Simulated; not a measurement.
Yb4Mg3H14

Input

```
crystal:
  lattice:
    - [6.2001451832, 0.0, 0.0]
    - [-3.1000725916, 5.3694832358, 0.0]
    - [0.0, 0.0, 6.780211]
  atoms:
    - { symbol: Yb, position: [0.0, 0.0, 0.73248] }
    - { symbol: Yb, position: [0.0, 0.0, 0.26752] }
    - { symbol: Yb, position: [0.6666666667, 0.3333333333, 0.5] }
    - { symbol: Yb, position: [0.3333333333, 0.6666666667, 0.5] }
    - { symbol: Mg, position: [0.441043, 0.441043, 0.0] }
    - { symbol: Mg, position: [0.558957, 0.0, 0.0] }
    - { symbol: Mg, position: [0.0, 0.558957, 0.0] }
    - { symbol: H, position: [0.38608, 0.38608, 0.721086] }
    - { symbol: H, position: [0.61392, 0.0, 0.721086] }
    - { symbol: H, position: [0.0, 0.61392, 0.721086] }
    - { symbol: H, position: [0.38608, 0.38608, 0.278914] }
    - { symbol: H, position: [0.61392, 0.0, 0.278914] }
    - { symbol: H, position: [0.0, 0.61392, 0.278914] }
    - { symbol: H, position: [0.736923, 0.736923, 0.5] }
    - { symbol: H, position: [0.263077, 0.0, 0.5] }
    - { symbol: H, position: [0.0, 0.263077, 0.5] }
    - { symbol: H, position: [0.769864, 0.769864, 0.0] }
    - { symbol: H, position: [0.230136, 0.0, 0.0] }
    - { symbol: H, position: [0.0, 0.230136, 0.0] }
    - { symbol: H, position: [0.6666666667, 0.3333333333, 0.0] }
    - { symbol: H, position: [0.3333333333, 0.6666666667, 0.0] }
kpoints:
  mp_grid: { grid: [5, 5, 4] }
scf:
  occupations: { method: fermi_dirac, width: 0.02 }
hamiltonian:
  xc: r2scan
  pseudopotentials: { kind: paw }
output:
  forces: true
  stress: true
  populations: true
  efg:
    quadrupole_moments_barn: { Yb: 2.8, Mg: 0.1994, H: 0.00285783 }
    contact_densities: true
  write_density: true
  write_potential: true
  elf: true
  volumetric_format: npy
```

Launched as:

```sh
dft run input.yaml --threads 1 --pin off --max-ram 2560MiB --backend cpu --events-out ev --progress --plain --runs-dir out
```

Below, planes, directions and counts refer to the conventional cell (a = 6.20 Å, b = 6.20 Å, c = 6.78 Å, α = 90.00°, β = 90.00°, γ = 120.00°).

Space group P-62m; a cell that goes back to a database of computed crystals (as listed there, or changed since), not necessarily the ambient phase; computed without spin polarisation; no Hubbard U on the f states and no spin–orbit coupling.

Level of theory: DFT, r2SCAN, plane-wave PAW, default files, scalar-relativistic.

> Predict the valence pseudo-density and electron localisation function between the atoms.

Mg–H (1.83 Å): the density is about 0.25 e/Å³ at the midpoint; the ELF climbs to about 1 towards the hydrogen: a hydride-like H with a filled shell, bound largely ionically.
Yb–H (2.27 Å): ρ is about 0.33 e/Å³ halfway; the ELF climbs to about 1 towards the hydrogen (a hydride-like H with a filled shell, bound largely ionically).
Mg–H (1.92 Å): the density is about 0.22 e/Å³ at the midpoint; the ELF climbs to about 1 towards the hydrogen; an ionic contact to a hydride ion.

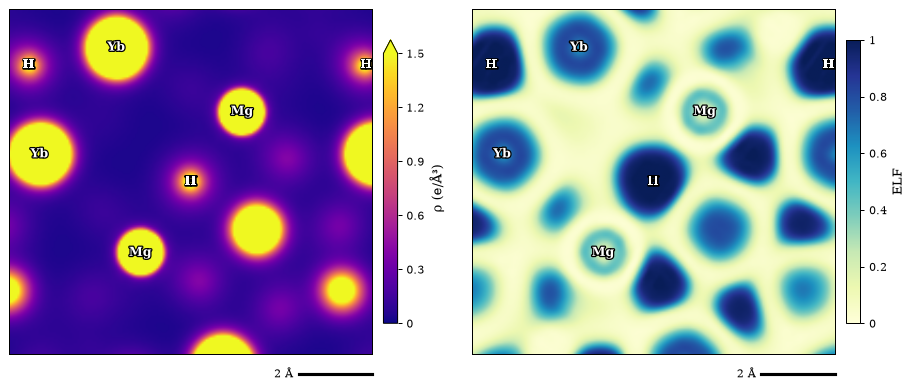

Computed valence pseudo-density and electron localisation function on the (111) plane of the conventional cell, in this order. Atoms just off the plane (Yb, 0.5 Å away) can leave unmarked features too.

Time and hardware: the run behind this (21 atoms in its input) took 1.7 min on one thread of Arm Neoverse V2. The host was shared with other jobs. The program was a development build.
